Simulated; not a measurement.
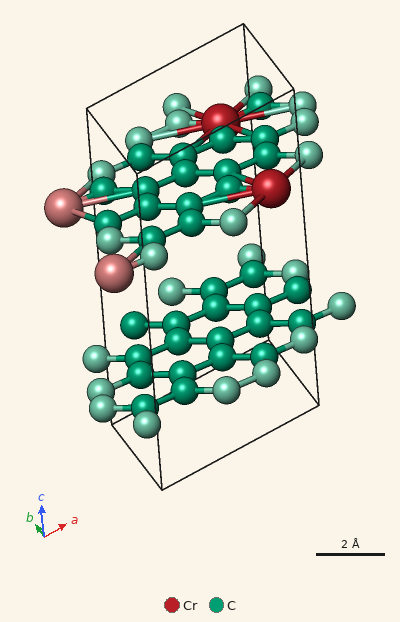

*The input geometry (ball-and-stick view of the cell of the calculation, seen slightly off an axis; neighbours outside the cell are drawn fainter).*

## Run report: CrC$_{27}$, geometry relaxation (part 1 of 3)

System: CrC$_{27}$ (defect cell, 28 atoms in the cell).
Method: DFT PBE, scalar-relativistic, plane waves, PAW, spin-polarised.

The structure derives from a Materials Project entry. It belongs to a series of runs on one base structure; here: Cr on a C site (c), charge +0, atoms relaxed at the host's cell. Figures and captions count atoms from 1; the log counts them from 0 in places.

### Output
```
Engine: dft, x86_64-unknown-linux-gnu
Pseudopotentials: kind: paw
Pseudopotential: Cr, paw, valence charge 14, recommended cutoff 420 eV (normal), Cr.paw
Pseudopotential: C, paw, valence charge 4, recommended cutoff 420 eV (normal), C.paw
Functional definition: PBE
  parameter kappa = 0.804
  parameter beta = 0.06672455060314922
  exchange = pbe_x(kappa = kappa, mu = beta*pi^2/3)
  correlation = pbe_c(beta = beta)
Crystal: 28 atoms, lattice volume = 316.275 Å³
Basis set: ecut = 420 eV, 6125 PW (Γ), exchange–correlation on 90×90×128 points (8 copies of the dense FFT grid, shifted against one another)
Bands: 91, of which v1, the nominal top of the filled ones, is band 61 counted from 1 (60 counted from 0)
Symmetry: 3 space group operations
Space group: R3 (ITA 146), of the structure as read, at distance tolerance 6.8e-5 Å
Magnetic group: BNS 146.10 (UNI 1240), of the structure as read, at distance tolerance 6.8e-5 Å
k-points: 23 of 125 (time reversal used)
Non-local potential: Cr, projectors of the file, l = 0: 3, l = 1: 2, l = 2: 3, l = 3: 1
Non-local potential: C, projectors of the file, l = 0: 2, l = 1: 2, l = 2: 1
PAW form: soft (Blöchl's): semilocal exchange-correlation on the pseudo side does not see the compensation charge
PAW one-centre angular grid: Cr, 590 points (default); XC on 64 Gauss nodes
PAW one-centre angular grid: C, 110 points (default); XC on 64 Gauss nodes
Starting moments: Σ|m| = 3 μB on 1 of 28 sites
Initial wavefunctions: pseudopotential atomic-orbital guess
Functional: x = pbe(κ = 0.804, μ = 0.2195149727645171), c = pbe(β = 0.06672455060314922)
SCF iter   1: F=—  HF=-10149.129985 eV  |F-HF|=—  |Δ(HF+E_count)|=         —  Δρ=7.03e-2 (↑6.42e-2 ↓7.03e-2)  dr2=5.44e1  dr2_m=8.40e-1  M=2.481 μB ∫|m|=2.896 μB  β_m=0.30  ethr=3.10e-3  ⟨swp⟩=7.3  Hψ=21068  notcnv=0  defer=420
Mixer restart at iter 1: flushing history
preconditioner: auto → Kerker (q_TF=auto, 2.328 Å⁻¹)  [metal: Δε(μ)=0.041 eV  Ē_g=15.386 eV  σ=0.100 eV  W_gap=0.22  n_scr=72 (ndim 8)  ℏωp=22.3 eV  f_vac=0.141  D(μ)=2.65/eV (n_scr^D=14)]
spin=Collinear: Kerker preconditioning applied to the charge; magnetization (m = ρ↑ − ρ↓) channel mixes plain (no charge-response kernel on spin).
SCF iter   2: F=—  HF=-10142.036943 eV  |F-HF|=—  |Δ(HF+E_count)|=    7.09e0  Δρ=5.10e-2 (↑4.39e-2 ↓5.10e-2)  dr2=3.18e1  dr2_m=4.47e-1  M=2.474 μB ∫|m|=2.940 μB  β_m=0.65  ethr=3.10e-3  ⟨swp⟩=2.5  Hψ=7756  notcnv=0  defer=1008
SCF iter   3: F=—  HF=-10137.510489 eV  |F-HF|=—  |Δ(HF+E_count)|=    4.53e0  Δρ=2.21e-2 (↑2.21e-2 ↓1.13e-2)  dr2=3.89e0  dr2_m=3.19e-1  M=2.058 μB ∫|m|=2.732 μB  β_m=0.64  ethr=3.10e-3  ⟨swp⟩=4.1  Hψ=9330  notcnv=0  defer=1019
SCF iter   4: F=—  HF=-10136.287710 eV  |F-HF|=—  |Δ(HF+E_count)|=    1.22e0  Δρ=1.01e-2 (↑5.65e-3 ↓1.01e-2)  dr2=1.83e0  dr2_m=5.22e-2  M=1.939 μB ∫|m|=2.652 μB  β_m=0.75  ethr=3.10e-3  ⟨swp⟩=2.7  Hψ=7965  notcnv=0  defer=1063
SCF iter   5: F=—  HF=-10136.066415 eV  |F-HF|=—  |Δ(HF+E_count)|=   2.21e-1  Δρ=1.11e-2 (↑1.11e-2 ↓4.72e-3)  dr2=8.89e-1  dr2_m=7.79e-2  M=1.289 μB ∫|m|=2.024 μB  β_m=0.85  ethr=1.50e-3  ⟨swp⟩=2.4  Hψ=5412  notcnv=0  defer=1063
SCF iter   6: F=—  HF=-10136.223967 eV  |F-HF|=—  |Δ(HF+E_count)|=   1.58e-1  Δρ=7.91e-3 (↑7.91e-3 ↓2.75e-3)  dr2=5.28e-1  dr2_m=3.62e-2  M=1.005 μB ∫|m|=1.646 μB  β_m=0.93  ethr=7.29e-4  ⟨swp⟩=2.3  Hψ=5313  notcnv=0  defer=1074
SCF iter   7: F=—  HF=-10136.250588 eV  |F-HF|=—  |Δ(HF+E_count)|=         —  Δρ=4.83e-3 (↑3.73e-3 ↓4.83e-3)  dr2=1.51e-1  dr2_m=3.38e-2  M=0.623 μB ∫|m|=1.029 μB  β_m=0.93  ethr=4.33e-4  ⟨swp⟩=2.0  Hψ=7177  notcnv=0  defer=1077
Mixer restart at iter 7: flushing history
SCF iter   8: F=—  HF=-10136.245413 eV  |F-HF|=—  |Δ(HF+E_count)|=   5.17e-3  Δρ=1.94e-3 (↑1.94e-3 ↓1.62e-3)  dr2=6.85e-2  dr2_m=2.09e-3  M=0.622 μB ∫|m|=0.926 μB  β_m=0.95  ethr=1.24e-4  ⟨swp⟩=2.0  Hψ=7441  notcnv=0  defer=1074
SCF iter   9: F=—  HF=-10136.244892 eV  |F-HF|=—  |Δ(HF+E_count)|=   5.22e-4  Δρ=1.74e-3 (↑1.72e-3 ↓1.74e-3)  dr2=5.43e-2  dr2_m=4.66e-3  M=0.513 μB ∫|m|=0.771 μB  β_m=0.98  ethr=5.61e-5  ⟨swp⟩=2.0  Hψ=6793  notcnv=0  defer=1076
SCF iter  10: F=—  HF=-10136.237195 eV  |F-HF|=—  |Δ(HF+E_count)|=   7.70e-3  Δρ=8.48e-4 (↑5.56e-4 ↓8.48e-4)  dr2=2.20e-2  dr2_m=1.43e-4  M=0.427 μB ∫|m|=0.589 μB  β_m=0.92  ethr=4.45e-5  ⟨swp⟩=2.0  Hψ=5956  notcnv=0  defer=1076
SCF iter  11: F=—  HF=-10136.232622 eV  |F-HF|=—  |Δ(HF+E_count)|=   4.57e-3  Δρ=1.06e-3 (↑1.06e-3 ↓6.24e-4)  dr2=1.88e-2  dr2_m=3.09e-4  M=0.337 μB ∫|m|=0.453 μB  β_m=0.82  ethr=1.80e-5  ⟨swp⟩=2.1  Hψ=7704  notcnv=0  defer=1062
SCF iter  12: F=—  HF=-10136.225481 eV  |F-HF|=—  |Δ(HF+E_count)|=   7.14e-3  Δρ=3.72e-4 (↑3.72e-4 ↓2.66e-4)  dr2=4.63e-3  dr2_m=8.99e-5  M=0.242 μB ∫|m|=0.292 μB  β_m=0.91  ethr=1.54e-5  ⟨swp⟩=2.1  Hψ=6395  notcnv=0  defer=1064
SCF iter  13: F=—  HF=-10136.225481 eV  |F-HF|=—  |Δ(HF+E_count)|=   5.79e-7  Δρ=9.08e-4 (↑9.08e-4 ↓4.25e-4)  dr2=4.42e-3  dr2_m=1.04e-3  M=0.294 μB ∫|m|=0.356 μB  β_m=0.91  ethr=3.79e-6  ⟨swp⟩=2.0  Hψ=6176  notcnv=0  defer=1064
SCF iter  14: F=—  HF=-10136.226565 eV  |F-HF|=—  |Δ(HF+E_count)|=   1.08e-3  Δρ=1.16e-3 (↑1.16e-3 ↓5.78e-4)  dr2=4.41e-3  dr2_m=1.87e-3  M=0.414 μB ∫|m|=0.510 μB  β_m=0.73  ethr=3.62e-6  ⟨swp⟩=2.0  Hψ=6595  notcnv=0  defer=1063
SCF iter  15: F=-10136.226780 eV  HF=-10136.227749 eV  |F-HF|=9.69e-4  |Δ(HF+E_count)|=   1.18e-3  Δρ=8.37e-4 (↑4.97e-4 ↓8.37e-4)  dr2=2.41e-3  dr2_m=8.34e-4  M=0.533 μB ∫|m|=0.663 μB  β_m=0.52  ethr=3.62e-6  ⟨swp⟩=2.5  Hψ=7078  notcnv=0  defer=1065
SCF iter  16: F=-10136.227770 eV  HF=-10136.228754 eV  |F-HF|=9.84e-4  |Δ(HF+E_count)|=   1.01e-3  Δρ=5.86e-4 (↑5.86e-4 ↓3.54e-4)  dr2=2.60e-3  dr2_m=4.44e-4  M=0.688 μB ∫|m|=0.863 μB  β_m=0.90  ethr=1.98e-6  ⟨swp⟩=2.2  Hψ=7410  notcnv=0  defer=1050
SCF iter  17: F=-10136.228262 eV  HF=-10136.229126 eV  |F-HF|=8.65e-4  |Δ(HF+E_count)|=   3.72e-4  Δρ=3.59e-4 (↑3.59e-4 ↓2.84e-4)  dr2=1.91e-3  dr2_m=1.67e-4  M=0.793 μB ∫|m|=1.000 μB  β_m=0.95  ethr=1.98e-6  ⟨swp⟩=2.1  Hψ=7186  notcnv=0  defer=1045
SCF iter  18: F=-10136.228912 eV  HF=-10136.228993 eV  |F-HF|=8.16e-5  |Δ(HF+E_count)|=   1.33e-4  Δρ=1.61e-4 (↑1.49e-4 ↓1.61e-4)  dr2=4.23e-4  dr2_m=3.05e-5  M=0.806 μB ∫|m|=1.028 μB  β_m=0.98  ethr=1.56e-6  ⟨swp⟩=2.0  Hψ=6781  notcnv=0  defer=1047
SCF iter  19: F=-10136.228877 eV  HF=-10136.228971 eV  |F-HF|=9.39e-5  |Δ(HF+E_count)|=   2.27e-5  Δρ=2.07e-4 (↑2.07e-4 ↓7.85e-5)  dr2=2.32e-4  dr2_m=4.20e-5  M=0.838 μB ∫|m|=1.079 μB  β_m=0.72  ethr=3.47e-7  ⟨swp⟩=2.0  Hψ=6931  notcnv=0  defer=1048
SCF iter  20: F=-10136.229052 eV  HF=-10136.229068 eV  |F-HF|=1.59e-5  |Δ(HF+E_count)|=   9.75e-5  Δρ=4.63e-5 (↑4.63e-5 ↓3.80e-5)  dr2=5.28e-5  dr2_m=1.70e-6  M=0.790 μB ∫|m|=1.018 μB  β_m=0.94  ethr=1.90e-7  ⟨swp⟩=2.9  Hψ=7088  notcnv=0  defer=1047
SCF iter  21: F=-10136.229055 eV  HF=-10136.229070 eV  |F-HF|=1.48e-5  |Δ(HF+E_count)|=   2.04e-6  Δρ=1.31e-4 (↑1.31e-4 ↓1.03e-4)  dr2=3.33e-5  dr2_m=3.61e-5  M=0.758 μB ∫|m|=0.975 μB  β_m=0.97  ethr=4.33e-8  ⟨swp⟩=3.0  Hψ=7523  notcnv=0  defer=1045
SCF iter  22: F=-10136.229052 eV  HF=-10136.229066 eV  |F-HF|=1.39e-5  |Δ(HF+E_count)|=   4.18e-6  Δρ=7.89e-5 (↑7.00e-5 ↓7.89e-5)  dr2=2.47e-5  dr2_m=1.38e-5  M=0.801 μB ∫|m|=1.035 μB  β_m=0.84  ethr=2.73e-8  ⟨swp⟩=3.0  Hψ=8781  notcnv=0  defer=1047
SCF iter  23: F=-10136.229070 eV  HF=-10136.229076 eV  |F-HF|=5.62e-6  |Δ(HF+E_count)|=   9.65e-6  Δρ=3.02e-5 (↑2.44e-5 ↓3.02e-5)  dr2=7.89e-6  dr2_m=1.73e-6  M=0.786 μB ∫|m|=1.015 μB  β_m=0.92  ethr=2.02e-8  ⟨swp⟩=2.1  Hψ=7007  notcnv=0  defer=1047
SCF iter  24: F=-10136.229073 eV  HF=-10136.229077 eV  |F-HF|=3.38e-6  |Δ(HF+E_count)|=   9.30e-7  Δρ=1.67e-5 (↑1.67e-5 ↓1.23e-5)  dr2=3.52e-6  dr2_m=2.34e-8  M=0.774 μB ∫|m|=0.999 μB  β_m=0.71  ethr=6.46e-9  ⟨swp⟩=3.0  Hψ=7419  notcnv=0  defer=1047
SCF iter  25: F=-10136.229075 eV  HF=-10136.229075 eV  |F-HF|=4.83e-7  |Δ(HF+E_count)|=   1.04e-6  Δρ=6.24e-6 (↑5.84e-6 ↓6.24e-6)  dr2=8.81e-7  dr2_m=3.52e-8  M=0.773 μB ∫|m|=0.998 μB  ethr=2.89e-9  ⟨swp⟩=26.8  Hψ=48653  notcnv=0
at 2 of the mixer's solves, the last at iteration 15, it left a direction of its history that read negative out of its fit and stepped the other way along it
SCF 1 converged in 25 iterations: F = -10136.229075 eV  dr2 = 8.81e-7
  greatest PAW one-centre occupation: 1.003 electrons in one spin orbital (limit 2), on the Cr atom at site 0 (counted from 0), in its partial waves of l = 1
relax step   1: F+E_penalty+E_count = -10136.22907499 eV  Δ(F+E_penalty+E_count) = +0.000e0 eV  max|allowed force component| = 2.051e1 eV/Å  Δτ_max = 0.0000 Å  (25 SCF iters, dr2 threshold 1.56e-5 eV, accepted)
Initial density: handed on by an earlier stage of this run
Starting moments: Σ|m| = 3 μB on 1 of 28 sites; this step starts from the density that it was given
Initial wavefunctions: those handed on with the density
iter 1 solved again at ethr=4.09e-4 eV; its pass at ethr=3.10e-3 eV (dr2=4.99e-1 eV) is discarded
SCF iter   1: F=—  HF=-10140.496410 eV  |F-HF|=—  |Δ(HF+E_count)|=         —  Δρ=9.38e-3 (↑7.42e-3 ↓9.38e-3)  dr2=5.04e-1  dr2_m=4.53e-2  M=1.028 μB ∫|m|=1.306 μB  β_m=0.30  ethr=4.09e-4  ⟨swp⟩=1.0  Hψ=15185  notcnv=0  defer=870
preconditioner: auto → none  [metal: Δε(μ)=0.003 eV  Ē_g=14.444 eV  σ=0.100 eV  W_gap=0.02  n_scr=72 (ndim 8)  ℏωp=22.3 eV  f_vac=0.243  D(μ)=8.13/eV (n_scr^D=52)]
SCF iter   2: F=—  HF=-10140.971941 eV  |F-HF|=—  |Δ(HF+E_count)|=   4.76e-1  Δρ=1.20e-2 (↑1.20e-2 ↓1.04e-2)  dr2=2.91e-1  dr2_m=2.87e-1  M=1.744 μB ∫|m|=2.023 μB  β_m=0.49  ethr=4.09e-4  ⟨swp⟩=2.1  Hψ=6026  notcnv=0  defer=874
SCF iter   3: F=—  HF=-10141.117318 eV  |F-HF|=—  |Δ(HF+E_count)|=   1.45e-1  Δρ=5.95e-3 (↑2.78e-3 ↓5.95e-3)  dr2=2.34e-1  dr2_m=1.73e-2  M=1.348 μB ∫|m|=1.695 μB  β_m=0.57  ethr=2.38e-4  ⟨swp⟩=2.0  Hψ=5535  notcnv=0  defer=887
SCF iter   4: F=—  HF=-10141.562717 eV  |F-HF|=—  |Δ(HF+E_count)|=         —  Δρ=9.25e-3 (↑9.25e-3 ↓3.32e-3)  dr2=2.26e-1  dr2_m=9.72e-2  M=1.998 μB ∫|m|=2.459 μB  β_m=0.57  ethr=1.91e-4  ⟨swp⟩=3.0  Hψ=7721  notcnv=0  defer=947
Mixer restart at iter 4: flushing history
SCF iter   5: F=—  HF=-10141.563390 eV  |F-HF|=—  |Δ(HF+E_count)|=   6.73e-4  Δρ=1.05e-2 (↑1.05e-2 ↓4.60e-3)  dr2=1.01e0  dr2_m=3.13e-2  M=1.547 μB ∫|m|=2.013 μB  β_m=0.40  ethr=1.85e-4  ⟨swp⟩=3.0  Hψ=8397  notcnv=0  defer=947  recentre
SCF iter   6: F=—  HF=-10141.529553 eV  |F-HF|=—  |Δ(HF+E_count)|=   3.38e-2  Δρ=5.44e-3 (↑5.44e-3 ↓2.45e-3)  dr2=5.84e-2  dr2_m=4.18e-2  M=1.996 μB ∫|m|=2.483 μB  β_m=0.48  ethr=1.85e-4  ⟨swp⟩=3.0  Hψ=8201  notcnv=0  defer=886
SCF iter   7: F=—  HF=-10141.527893 eV  |F-HF|=—  |Δ(HF+E_count)|=   1.66e-3  Δρ=2.08e-3 (↑2.08e-3 ↓1.27e-3)  dr2=1.41e-2  dr2_m=6.19e-3  M=1.995 μB ∫|m|=2.530 μB  β_m=0.46  ethr=4.79e-5  ⟨swp⟩=2.0  Hψ=5933  notcnv=0  defer=883
SCF iter   8: F=—  HF=-10141.525914 eV  |F-HF|=—  |Δ(HF+E_count)|=   1.98e-3  Δρ=3.99e-4 (↑3.28e-4 ↓3.99e-4)  dr2=1.04e-3  dr2_m=2.29e-4  M=1.998 μB ∫|m|=2.574 μB  β_m=0.40  ethr=1.16e-5  ⟨swp⟩=2.0  Hψ=6875  notcnv=0  defer=883
SCF iter   9: F=—  HF=-10141.525970 eV  |F-HF|=—  |Δ(HF+E_count)|=   5.56e-5  Δρ=1.19e-4 (↑1.16e-4 ↓1.19e-4)  dr2=4.69e-5  dr2_m=2.64e-5  M=1.997 μB ∫|m|=2.570 μB  β_m=0.55  ethr=8.51e-7  ⟨swp⟩=2.0  Hψ=6461  notcnv=0  defer=881
SCF iter  10: F=—  HF=-10141.526049 eV  |F-HF|=—  |Δ(HF+E_count)|=   7.93e-5  Δρ=8.63e-5 (↑8.63e-5 ↓7.51e-5)  dr2=1.48e-5  dr2_m=1.59e-5  M=1.997 μB ∫|m|=2.573 μB  β_m=0.55  ethr=3.84e-8  ⟨swp⟩=2.4  Hψ=7038  notcnv=0  defer=882
SCF iter  11: F=-10141.526047 eV  HF=-10141.526059 eV  |F-HF|=1.20e-5  |Δ(HF+E_count)|=   9.98e-6  Δρ=5.30e-5 (↑5.30e-5 ↓3.21e-5)  dr2=1.62e-5  dr2_m=3.38e-6  M=1.997 μB ∫|m|=2.577 μB  ethr=1.21e-8  ⟨swp⟩=18.5  Hψ=41482  notcnv=0
SCF 2 converged in 11 iterations: F = -10141.526047 eV  dr2 = 1.62e-5
  greatest PAW one-centre occupation: 1.000 electrons in one spin orbital (limit 2), on the Cr atom at site 0 (counted from 0), in its partial waves of l = 0
relax step   2: F+E_penalty+E_count = -10141.52604736 eV  Δ(F+E_penalty+E_count) = -5.297e0 eV  max|allowed force component| = 1.088e1 eV/Å  Δτ_max = 0.1101 Å  (11 SCF iters, dr2 threshold 1.00e-4 eV, accepted)
[... from here on the SCF iterations and repeated set-up lines of each step are left out, up to the last step ...]
SCF 3 converged in 8 iterations: F = -10143.721191 eV  dr2 = 4.85e-6
relax step   3: F+E_penalty+E_count = -10143.72119129 eV  Δ(F+E_penalty+E_count) = -2.195e0 eV  max|allowed force component| = 2.163e0 eV/Å  Δτ_max = 0.1223 Å  (8 SCF iters, dr2 threshold 1.00e-4 eV, accepted)
SCF 4 converged in 7 iterations: F = -10143.835747 eV  dr2 = 2.24e-6
relax step   4: F+E_penalty+E_count = -10143.83574670 eV  Δ(F+E_penalty+E_count) = -1.146e-1 eV  max|allowed force component| = 5.877e-1 eV/Å  Δτ_max = 0.0264 Å  (7 SCF iters, dr2 threshold 1.00e-4 eV, accepted)
SCF 5 converged in 7 iterations: F = -10143.848967 eV  dr2 = 6.16e-6
relax step   5: F+E_penalty+E_count = -10143.84896720 eV  Δ(F+E_penalty+E_count) = -1.322e-2 eV  max|allowed force component| = 1.434e-1 eV/Å  Δτ_max = 0.0058 Å  (7 SCF iters, dr2 threshold 2.16e-5 eV, accepted)
SCF 6 converged in 8 iterations: F = -10143.858994 eV  dr2 = 5.77e-8
relax step   6: F+E_penalty+E_count = -10143.85899427 eV  Δ(F+E_penalty+E_count) = -1.003e-2 eV  max|allowed force component| = 5.707e-1 eV/Å  Δτ_max = 0.0339 Å  (8 SCF iters, dr2 threshold 1.29e-6 eV, accepted)
SCF 7 converged in 8 iterations: F = -10144.008141 eV  dr2 = 2.82e-7
relax step   7: F+E_penalty+E_count = -10144.00814074 eV  Δ(F+E_penalty+E_count) = -1.491e-1 eV  max|allowed force component| = 2.066e0 eV/Å  Δτ_max = 0.1055 Å  (8 SCF iters, dr2 threshold 2.04e-5 eV, accepted)
SCF 8 converged in 7 iterations: F = -10144.671769 eV  dr2 = 7.64e-6
relax step   8: F+E_penalty+E_count = -10144.67176901 eV  Δ(F+E_penalty+E_count) = -6.636e-1 eV  max|allowed force component| = 4.032e0 eV/Å  Δτ_max = 0.2000 Å  (7 SCF iters, dr2 threshold 1.00e-4 eV, accepted)
SCF 9 converged in 7 iterations: F = -10145.770076 eV  dr2 = 1.61e-5
relax step   9: F+E_penalty+E_count = -10145.77007582 eV  Δ(F+E_penalty+E_count) = -1.098e0 eV  max|allowed force component| = 3.783e0 eV/Å  Δτ_max = 0.1950 Å  (7 SCF iters, dr2 threshold 1.00e-4 eV, accepted)
SCF 10 converged in 7 iterations: F = -10146.728539 eV  dr2 = 8.18e-5
relax step  10: F+E_penalty+E_count = -10146.72853919 eV  Δ(F+E_penalty+E_count) = -9.585e-1 eV  max|allowed force component| = 1.988e0 eV/Å  Δτ_max = 0.1968 Å  (7 SCF iters, dr2 threshold 1.00e-4 eV, accepted)
SCF 11 converged in 8 iterations: F = -10147.303531 eV  dr2 = 5.89e-6
relax step  11: F+E_penalty+E_count = -10147.30353085 eV  Δ(F+E_penalty+E_count) = -5.750e-1 eV  max|allowed force component| = 7.922e-1 eV/Å  Δτ_max = 0.1953 Å  (8 SCF iters, dr2 threshold 1.00e-4 eV, accepted)
SCF 12 converged in 9 iterations: F = -10147.673434 eV  dr2 = 2.04e-5
relax step  12: F+E_penalty+E_count = -10147.67343450 eV  Δ(F+E_penalty+E_count) = -3.699e-1 eV  max|allowed force component| = 4.249e-1 eV/Å  Δτ_max = 0.2000 Å  (9 SCF iters, dr2 threshold 9.97e-5 eV, accepted)
SCF 13 converged in 10 iterations: F = -10147.802114 eV  dr2 = 2.52e-6
relax step  13: F+E_penalty+E_count = -10147.80211374 eV  Δ(F+E_penalty+E_count) = -1.287e-1 eV  max|allowed force component| = 1.805e-1 eV/Å  Δτ_max = 0.1937 Å  (10 SCF iters, dr2 threshold 2.87e-5 eV, accepted)
SCF 14 converged in 10 iterations: F = -10147.951851 eV  dr2 = 2.83e-7
relax step  14: F+E_penalty+E_count = -10147.95185118 eV  Δ(F+E_penalty+E_count) = -1.497e-1 eV  max|allowed force component| = 3.268e-1 eV/Å  Δτ_max = 0.1958 Å  (10 SCF iters, dr2 threshold 5.88e-6 eV, accepted)
SCF 15 converged in 9 iterations: F = -10147.886254 eV  dr2 = 3.47e-6
relax step  15: F+E_penalty+E_count = -10147.88625380 eV  Δ(F+E_penalty+E_count) = +6.560e-2 eV  max|allowed force component| = 9.110e-1 eV/Å  Δτ_max = 0.1949 Å  (9 SCF iters, dr2 threshold 1.93e-5 eV, rejected (line search))
SCF 16 converged in 12 iterations: F = -10147.965639 eV  dr2 = 6.39e-8
relax step  16: F+E_penalty+E_count = -10147.96563914 eV  Δ(F+E_penalty+E_count) = -1.379e-2 eV  max|allowed force component| = 5.638e-1 eV/Å  Δτ_max = 0.0974 Å  (12 SCF iters, accepted)
SCF 17 converged in 8 iterations: F = -10147.993996 eV  dr2 = 1.04e-5
```

The PBE relaxation behind this (28 atoms in its input) took 17 min of wall time on 4 threads of Intel Xeon Platinum 8488C (Sapphire Rapids), with a peak memory of 1.7 GiB. The command was `dft run input.yaml --threads 4 --pin off --max-ram 10240MiB --backend cpu --events-out ev --progress --plain --runs-dir out`. The machine was shared with other jobs. The program was a development build.
